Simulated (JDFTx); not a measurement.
**A series of single points on Ni**

System: Ni (Fm-3m, 1 atom in the cell).
Method: Kohn-Sham DFT of a periodic cell, PBEsol, PseudoDojo-SR-PBEsol-0.4.1-standard, spin-polarised (JDFTx 1.7.0 (patched build)).

The 7 runs differ only in the geometry, by an even scaling of the cell at fixed fractional positions. The structure derives from a Materials Project entry.

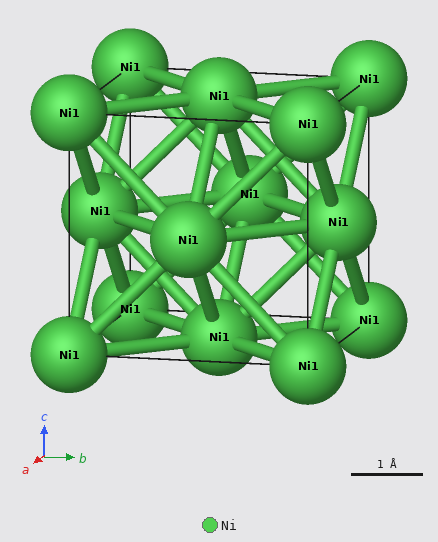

Figure 1. The structure of run 4 (ball-and-stick view of the cell 4 times as large as that of the calculation, set on its symmetry axes, seen slightly off an axis; atoms are numbered from 1 in the order of the input). An atom can appear more than once, as a periodic image.

## Input of run 4
```
lattice \
    0.0000000000     3.2835369649     3.2835369649 \
    3.2835369649     0.0000000000     3.2835369649 \
    3.2835369649     3.2835369649     0.0000000000
coords-type Lattice
ion Ni     0.0000000000     0.0000000000     0.0000000000 1

ion-species pseudo/Ni.upf
elec-cutoff 49
elec-ex-corr gga-PBEsol
kpoint-folding 13 13 13
elec-smearing Fermi 0.0018374661
elec-n-bands 15
spintype z-spin
initial-magnetic-moments Ni 1
elec-initial-magnetization 1 no
electronic-SCF nIterations 100 energyDiffThreshold 1e-09
electronic-minimize nIterations 30 energyDiffThreshold 1e-7
forces-output-coords Cartesian

dump-name run.$VAR
dump End Ecomponents EigStats BandEigs Kpoints Forces Stress ElecDensity Dtot
```

Command:
```bash
jdftx -c 1 -i Ni.in -o Ni.out
```

Lattice vectors (Å) and fractional positions of run 4:
```
   0.000000    1.737573    1.737573
   1.737573    0.000000    1.737573
   1.737573    1.737573    0.000000
Ni  0.000000  0.000000  0.000000
```

Run 5 differs from it as follows:
```diff
-    0.0000000000     3.2835369649     3.2835369649 \
-    3.2835369649     0.0000000000     3.2835369649 \
-    3.2835369649     3.2835369649     0.0000000000
+    0.0000000000     3.3052828766     3.3052828766 \
+    3.3052828766     0.0000000000     3.3052828766 \
+    3.3052828766     3.3052828766     0.0000000000
```

## Results, with one run withheld

| run | volume per atom (Å³) | free energy per atom, from the lowest run given (meV) | pressure (GPa) |
| --- | --- | --- | --- |
| 1 | 9.862 | 19.89 | 13.33 |
| 2 | 10.072 | 6.31 | 7.44 |
| 3 | 10.282 | 0.00 | 2.21 |
| 4 | 10.492 | 0.16 | −2.44 |
| 5 | 10.702 | ? | ? |
| 6 | 10.912 | 17.08 | −10.21 |
| 7 | 11.122 | 32.60 | −13.50 |

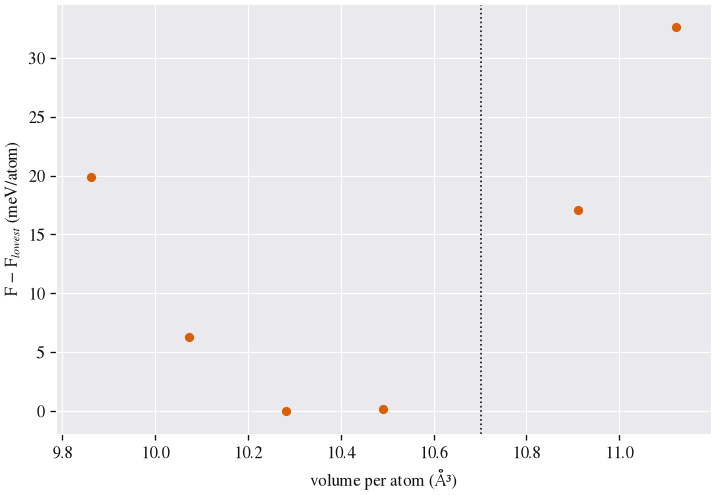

Figure 2. Free energy per atom of the runs given; the dotted line marks run 5.

Estimate the energy of run 5 from the others.

A cubic polynomial in V^(−2/3) (the Birch–Murnaghan form), fitted to the 6 runs given, misses them by at most 0.01 meV per atom. With x = V^(−2/3) − 0.20933 Å⁻², it reads F = −0.42641 − 620.89 x + 3.7829e+05 x² + 7.9548e+05 x³ (meV per atom). At run 5 it gives 6.07 meV per atom, and the run itself gives 6.08. The slope of the fit gives a pressure −dF/dV of −6.53 GPa there, and the run prints −6.58 GPa. The two needn't agree exactly: the fit is approximate, and the printed stress carries an error of its own. The fit has its minimum at 10.380 Å³ per atom, where V d²F/dV² gives 230 GPa: the bulk modulus at this level, since symmetry fixes the shape and the positions.

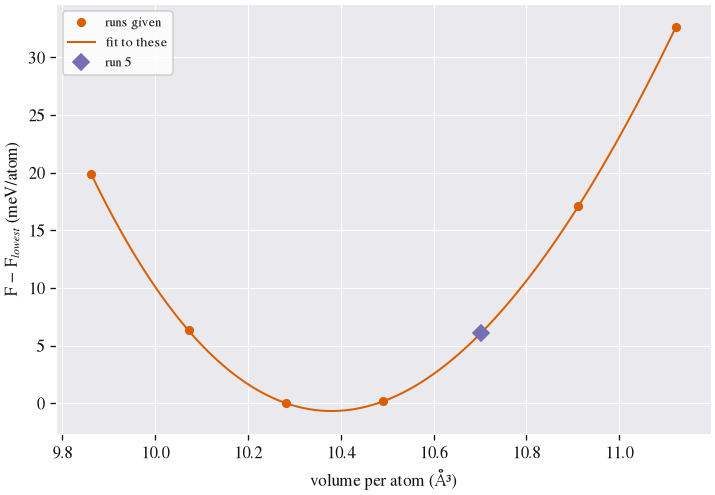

Figure 3. The fit and the withheld run.

## Some lines of the output (run 5)
```
[...]
unit cell volume = 72.2197
     Etot =     -164.0812922552499629
        F =     -164.0817850275099659
	HOMO-LUMO gap: +0.001205
	Optical gap  : +0.003748 at state 132 ( [ +0.000000 +0.461538 -0.461538 ] spin -1 )
```

Cost: 7 timed runs behind this (PBEsol equation of state) took 46 to 71 s of wall time each (median 53 s), on one thread of Intel Xeon Platinum 8375C (Ice Lake). The hosts were shared with other jobs.
